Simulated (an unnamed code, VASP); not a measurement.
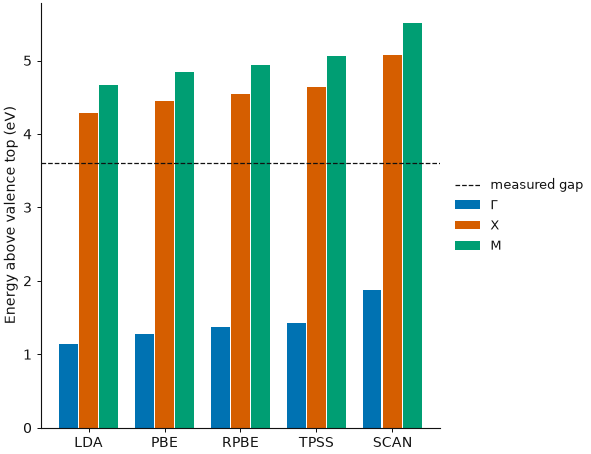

Lowest conduction level at each named k point, counted from the valence-band top at Γ, by several methods on one cell of rutile-type SnO₂, space group P4_2/mnm, 6 atoms in the cell; a = 4.738 Å, c = 3.187 Å (tetragonal axes). All runs are without spin-orbit coupling and carry no moments. The cell is at 11 GPa in PBE. The dashed line is the measured gap, 3.60 eV (doi:10.3390/ma12142315).

| method | program | Γ (eV) | X (eV) | M (eV) |
| --- | --- | --- | --- | --- |
| LDA | unnamed-code LAPW | 1.14 | 4.29 | 4.66 |
| PBE | unnamed-code LAPW | 1.28 | 4.45 | 4.85 |
| RPBE | unnamed code | 1.37 | 4.54 | 4.94 |
| TPSS | VASP | 1.42 | 4.64 | 5.06 |
| SCAN | VASP | 1.88 | 5.08 | 5.51 |

> What does PBE0 give? It was run as: PBE0, unnamed-code PAW, 4×4×6 k mesh, 420 eV cutoff, Fermi-Dirac smearing of 0.05 eV (unnamed code).

Exact exchange opens the gap over the semilocal values shown, the highest of which is 1.88 eV (SCAN) at Γ. PBE0 gives 3.76 eV at Γ, 7.12 eV at X and 7.60 eV at M, which is +2.48 eV from PBE at Γ.

> How far does each method lie from the measured gap?

The misses are −2.46 eV for LDA, −2.32 eV for PBE, −2.23 eV for RPBE, −2.18 eV for TPSS, −1.72 eV for SCAN and +0.16 eV for PBE0. PBE0 is closest on these settings. The measured value also holds zero-point and thermal shifts and spin-orbit coupling, which these runs lack.

> How do the methods rank at Γ?

From low to high: LDA 1.14, PBE 1.28, RPBE 1.37, TPSS 1.42, SCAN 1.88, PBE0 3.76 eV. Too close to rank are PBE against RPBE (different bases, potentials and cutoffs) and RPBE against TPSS (different programs, potentials and cutoffs).

Settings. LDA: all-electron LAPW, 6×6×8 k mesh, Fermi-Dirac smearing of 0.05 eV (unnamed code). PBE: all-electron LAPW, 6×6×8 k mesh, Fermi-Dirac smearing of 0.05 eV (unnamed code). RPBE: RPBE with D4 dispersion, unnamed-code PAW, 6×6×8 k mesh, 420 eV cutoff, Fermi-Dirac smearing of 0.05 eV (unnamed code). TPSS: VASP PAW PBE potentials, release 64 (Sn_d, O), 6×6×8 k mesh, 520 eV cutoff, Fermi-Dirac smearing of 0.05 eV (VASP 6.6.1). SCAN: VASP PAW PBE potentials, release 64 (Sn_d, O), 6×6×8 k mesh, 520 eV cutoff, Fermi-Dirac smearing of 0.05 eV (VASP 6.6.1).

These are six of the 24 methods that were run on this cell. The runs come from different programs and meshes, which adds differences of its own. LDA, GGA and most meta-GGA functionals understate gaps. RPBE, TPSS, SCAN and PBE0: the PAW data sets were made with another functional. PBE0: the k mesh is thin for exact exchange.

Wall times: RPBE+D4 single point in the unnamed code, 1.3 s on 2 threads; LDA band structure in the unnamed code, 13 s on 4 threads; PBE single point in the unnamed code, 27 s on 4 threads; PBE0 band structure in the unnamed code, 63 s on one NVIDIA H100 GPU, with 2 threads. They ran on 1 to 4 threads of various AMD EPYC and Intel Xeon processors, plus one NVIDIA H100 GPU for one of the runs. Each time covers all that its run computed. The hosts were shared, so the times are rough. The unnamed code was a development build.
